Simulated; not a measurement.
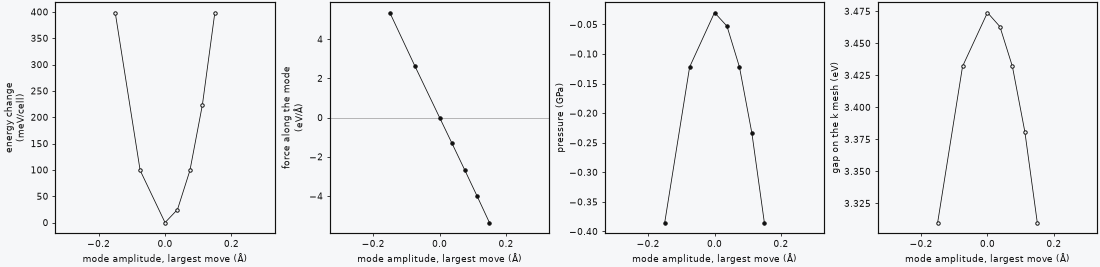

The figure shows the energy change, force along the mode, pressure and gap on the k mesh against mode amplitude for Al₂O₃, space group Pnnm (No. 58).

Structure:
```xyz
10
Lattice="4.5926 0.0000 0.0000 0.0000 9.5731 0.0000 0.0000 0.0000 2.9746" Properties=species:S:1:pos:R:3 pbc="T T T"
Al    1.9008    3.1687    1.4873
Al    2.6918    6.4044    1.4873
Al    4.1971    1.6179    0.0000
Al    0.3955    7.9553    0.0000
O     3.3597    2.1318    1.4873
O     0.0000    0.0000    0.0000
O     3.5291    6.9184    0.0000
O     1.0634    2.6548    0.0000
O     1.2329    7.4413    1.4873
O     2.2963    4.7866    1.4873
```

Displacement pattern for amplitude 1 (x, y, z for each atom, in the order of the cell):
```
atom      x      y     z
 Al1   0.32   0.51  0.00
 Al2   0.32   0.51  0.00
 Al3   0.32  -0.51  0.00
 Al4   0.32  -0.51  0.00
  O5  -0.21  -0.61  0.00
  O6  -0.65  -0.76  0.00
  O7  -0.21   0.61  0.00
  O8  -0.21   0.61  0.00
  O9  -0.21  -0.61  0.00
 O10  -0.65   0.76  0.00
```

Computed with an electronic-structure code: a normal mode of the cell frozen into a crystal at growing amplitude, by plane-wave density functional theory with PAW datasets, free energies less that of the undisturbed cell, pressure positive in compression; scalar-relativistic. Level: LDA, no spin polarisation.

- wave cutoff: 420 eV
- k mesh: 6×4×8
- occupations: Gaussian
- smearing width: 0.05 eV
- k shift: (0, 0, 0) (mesh steps)
- start: relaxed

The points at mode amplitude −0.225, −0.075, 0.15 and 0.3 follow from computed ones by symmetry.

The points at mode amplitude −0.3000 Å, −0.2250 Å, 0.1875 Å, 0.2250 Å, 0.2625 Å and 0.3000 Å are left out of the plot. What values does the calculation give there?

```json
{"mode amplitude, largest move (Å)": "-0.3000", "energy change (meV/cell)": "1631.5", "force along the mode (eV/Å)": "11.2", "pressure (GPa)": "-1.208", "gap on the k mesh (eV)": "2.863"}
{"mode amplitude, largest move (Å)": "-0.2250", "energy change (meV/cell)": "905.6", "force along the mode (eV/Å)": "8.2", "pressure (GPa)": "-0.772", "gap on the k mesh (eV)": "3.116"}
{"mode amplitude, largest move (Å)": "0.1875", "energy change (meV/cell)": "625.7", "force along the mode (eV/Å)": "-6.8", "pressure (GPa)": "-0.567", "gap on the k mesh (eV)": "3.221"}
{"mode amplitude, largest move (Å)": "0.2250", "energy change (meV/cell)": "905.6", "force along the mode (eV/Å)": "-8.2", "pressure (GPa)": "-0.772", "gap on the k mesh (eV)": "3.116"}
{"mode amplitude, largest move (Å)": "0.2625", "energy change (meV/cell)": "1240.2", "force along the mode (eV/Å)": "-9.7", "pressure (GPa)": "-0.991", "gap on the k mesh (eV)": "2.996"}
{"mode amplitude, largest move (Å)": "0.3000", "energy change (meV/cell)": "1631.5", "force along the mode (eV/Å)": "-11.2", "pressure (GPa)": "-1.208", "gap on the k mesh (eV)": "2.863"}
```

Run times: 9 of the runs behind this (LDA single point; inputs of 10 atoms) took 2 to 4.2 s of wall time each (median 3.2 s), on 2 threads of AMD EPYC 9R45 (Zen 5). Launch command: `dft run input.yaml --threads 2 --pin off --max-ram 5120MiB --backend cpu --events-out ev --progress --plain --runs-dir out`. The hosts were shared with other jobs. The program was a development build.
